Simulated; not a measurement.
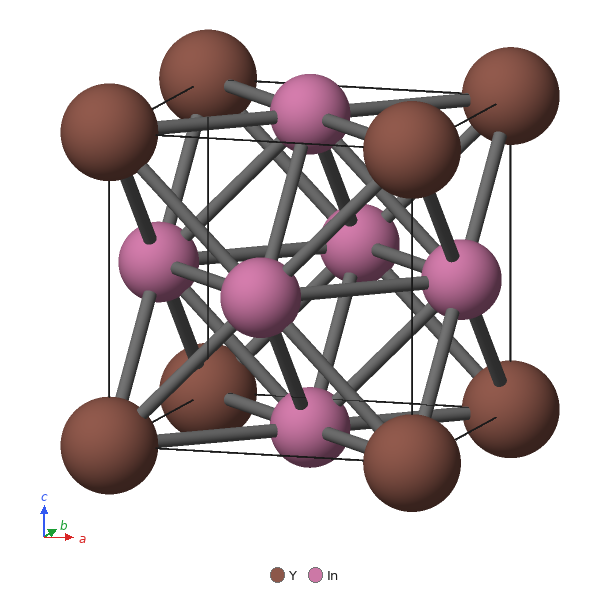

Shown here is a ball-and-stick view of the crystal, taken slightly off an axis. The parallelepiped is the conventional unit cell.

YIn3, Cu₃Au (L1₂) type, space group Pm-3m (No. 221), a = 4.652 Å, b = 4.652 Å, c = 4.652 Å, α = 90.00°, β = 90.00°, γ = 90.00°. The structure comes from a structure as deposited in the Crystallography Open Database. Earlier steps of the study may have refined or changed the cell and positions. The program was used for an electronic-structure calculation on it.

This one geometry was computed with an electronic-structure code (DFT, plane waves, PAW) at four levels of theory: r2SCAN, PBE with spin-orbit coupling, LDA and PBE.

**Which level gives the highest pressure at this volume, and what does that say about its equilibrium volume?**

Highest: PBE with spin-orbit coupling (-0.1 GPa) and PBE (0.0 GPa), which points to the largest equilibrium volume. Lowest, with the smallest volume: LDA (-5.2 GPa). Levels within 0.5 GPa of each other can't be told apart.

**How does the band gap change with the level of theory?**

All levels give a metal.

**Collect the results in a table.**

| level | cutoff (eV) | k-mesh of the run's cell | gap (eV) | pressure (GPa) |
| --- | --- | --- | --- | --- |
| r2SCAN | 500 | 10×10×10 | metal | -1.4 |
| PBE with spin-orbit coupling | 420 | 10×10×10 | metal | -0.1 |
| LDA | 420 | 10×10×10 | metal | -5.2 |
| PBE | 420 | 10×10×10 | metal | 0.0 |

Gaps are taken on the k-mesh or band path of each run.

Wall-clock times with 4 atoms in the input: PBE single point, 35 s; LDA single point, 37 s; r2SCAN single point, 60 s; PBE single point with spin-orbit coupling, 95 s. They ran on one thread of Intel Xeon Platinum 8488C (Sapphire Rapids). Launch command: `dft run input.yaml --threads 1 --pin off --max-ram 2560MiB --backend cpu --events-out ev --progress --plain --runs-dir out`. Each time covers all that its run computed. The hosts were shared, and the program was a development build.
